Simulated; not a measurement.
GeS

The calculation's input:

```
crystal:
  lattice:
    - [1.8946360598, -5.4161294636, 0.0]
    - [1.8946360598, 5.4161294636, 0.0]
    - [0.0, 0.0, 3.7829173508]
  atoms:
    - { symbol: Ge, position: [0.13830015, 0.86169985, 0.25] }
    - { symbol: Ge, position: [0.86169985, 0.13830015, 0.75] }
    - { symbol: S, position: [0.35090328, 0.64909672, 0.25] }
    - { symbol: S, position: [0.64909672, 0.35090328, 0.75] }
hamiltonian:
  xc: pbe
  pseudopotentials: { kind: paw }
kpoints:
  mp_grid: { grid: [7, 7, 7] }
scf:
  occupations: { method: fermi_dirac, width: 0.05 }
output:
  forces: true
  stress: true
  eigenvalues: true
  write_density: true
  write_potential: true
  elf: true
  volumetric_format: npy
```

Launched as:

```sh
dft run input.yaml --threads 2 --pin off --max-ram 5120MiB --backend cpu --events-out ev --progress --plain --runs-dir out
```

Below, planes, directions and counts refer to the conventional cell (a = 3.79 Å, b = 10.83 Å, c = 3.78 Å, α = 90.00°, β = 90.00°, γ = 90.00°).

Space group Cmcm; a cell that goes back to a database of computed crystals (as listed there, or changed since), not necessarily the ambient phase; not relaxed (largest force 0.7 eV/Å); computed pressure about 6 GPa in this cell.

Theory: Kohn-Sham DFT of a periodic cell, PBE, built-in PAW.

### What can the converged valence pseudo-density and electron localisation function tell about the bonding?

Ge–S (2.30 Å): ρ is about 0.62 e/Å³ halfway; the ELF peaks at about 0.85 in the valence shell of S, 0.9 Å from its nucleus, and is about 0.70 at the midpoint.

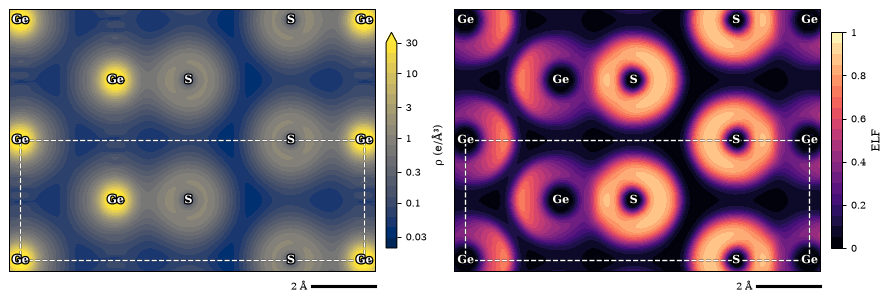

Computed valence pseudo-density and electron localisation function on the (100) plane of the conventional cell, in this order. 

Core electrons are frozen (PAW), and the valence fields are smoothed inside the atomic spheres.

Cost: the PBE single point behind this (4 atoms in its input) needed 3.6 s of wall time on 2 threads of Arm Neoverse V2, with a peak memory of 0.4 GiB. The host was shared with other jobs. The program was a development build.
